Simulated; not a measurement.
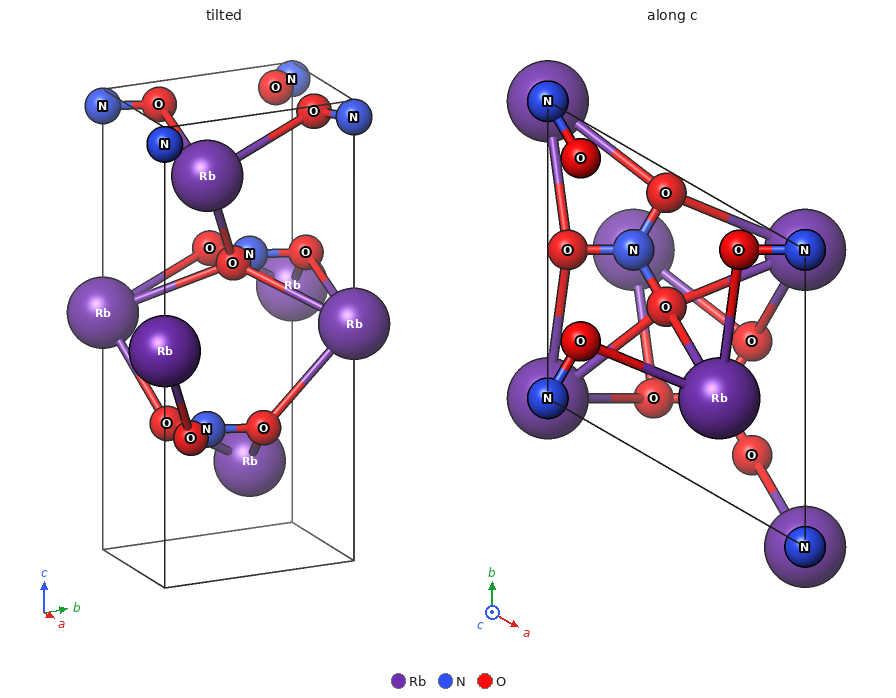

A ball-and-stick rendering, viewed slightly off an axis and along the c axis. Lines trace the edges of the conventional unit cell.

Cell parameters: a = 5.716 Å, b = 5.716 Å, c = 10.171 Å, α = 90.00°, β = 90.00°, γ = 120.00°.

Question: Read off the composition.

Answer: RbNO3. The cell holds 3 Rb, 3 N, 9 O, counting shared atoms by their share.

Question: What are the crystal system and the lattice centring?

Answer: Rhombohedral (trigonal R) lattice; the crystal system is trigonal.

Question: Which space group does it belong to?

Answer: R3m (No. 160), with Rb on 3a, N on 3a and O on 9b.

Its origin is a structure listed in the Materials Project. Earlier steps of the study may have refined or changed the cell and positions. It was the input of a calculation with the program.

The run behind this (5 atoms in its input, 2 SCF iterations) needed 2.7 s of wall time on one thread of AMD EPYC 9R45 (Zen 5), with a peak memory of 0.43 GiB. The host was shared, and the program was a development build.
